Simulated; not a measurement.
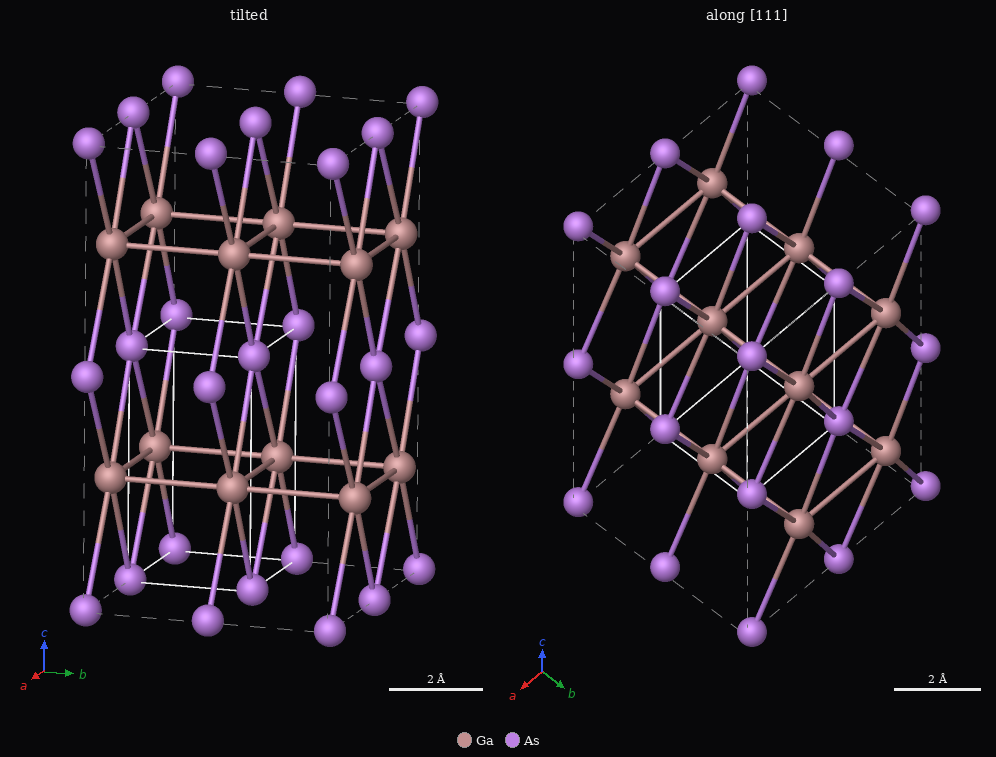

Ball-and-stick drawing of the structure, looking slightly off an axis and along [111]. Shown are 2×2×2 repeats of the conventional unit cell, one of them outlined in solid lines.

Characterise what is shown.

Its composition is GaAs. The symmetry is that of Pm (No. 6), on a primitive monoclinic lattice. Counting shared atoms by their share gives 1 Ga, 1 As, or 2 atoms. Each Ga is bonded to four Ga and four As (about 2.8 to 2.9 Å to Ga, 2.9 to 3.1 Å to As). The bonds build a three-dimensional framework.

The cell started as a structure listed in the Materials Project. The cell was then strained or its atoms displaced on purpose. It was the input of a calculation with the program.

At this level of theory the cell isn't at rest (stretched, at -8 GPa), so its distances can differ from those at equilibrium, the more so the softer the solid.

Time and hardware: the PBEsol single point behind this (2 atoms in its input) took 78 s of wall time on one thread (processor not recorded). The program was a development build.
